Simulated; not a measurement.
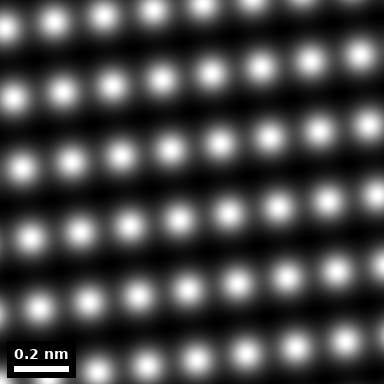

An image along [110] of one of the structures below (computed or model cells, partly hypothetical, each in its standard cell). Simulated as the projected potential of neutral atoms (B = 0.5 Å²) blurred by a 0.70 Å probe, the thin-sample limit of integrated differential phase contrast. The display is stretched by a gamma of 0.8; percentages refer to the linear signal.

A. Mo
Space group Pm-3m (No. 221). a = 2.575 Å, b = 2.575 Å, c = 2.575 Å, α = 90.00°, β = 90.00°, γ = 90.00°
| atom | site | symmetry | x | y | z |
| --- | --- | --- | --- | --- | --- |
| Mo | 1a | m-3m | 0.0000 | 0.0000 | 0.0000 |

B. Mo
Space group Fm-3m (No. 225). a = 3.936 Å, b = 3.936 Å, c = 3.936 Å, α = 90.00°, β = 90.00°, γ = 90.00°
```tsv
atom	site	symmetry	x	y	z
Mo	4a	m-3m	0.0000	0.0000	0.0000
```

C. Mo
Space group Im-3m (No. 229). a = 3.132 Å, b = 3.132 Å, c = 3.132 Å, α = 90.00°, β = 90.00°, γ = 90.00°
```tsv
atom	site	symmetry	x	y	z
Mo	2a	m-3m	0.0000	0.0000	0.0000
```

D. Pt
Space group P6/mmm (No. 191). a = 4.446 Å, b = 4.446 Å, c = 2.649 Å, α = 90.00°, β = 90.00°, γ = 120.00°
```csv
atom,site,symmetry,x,y,z
Pt,1a,6/mmm,0.0000,0.0000,0.0000
Pt,2d,-6m2,0.3333,0.6667,0.5000
```

Which of them gives this image?

A, Mo. Along [110] the projected cells are A 1.82 × 2.57 Å, 90°; B 2.41 × 2.41 Å, 109°; C 1.57 × 2.21 Å, 90°; D 2.65 × 3.85 Å, 90°. The image repeats as A does.

Structure A: the geometry relaxed with DFT, PBEsol, plane waves (420 eV) with PAW, scalar-relativistic; the starting structure was generated, so it need not be a known form of this composition.

Time and hardware: 4 timed runs behind this needed 0.97 to 5.4 s of wall time each, on 2 to 4 threads of Arm Neoverse V1 or Arm Neoverse V2 (where recorded). Some hosts were shared, and the program was a development build.
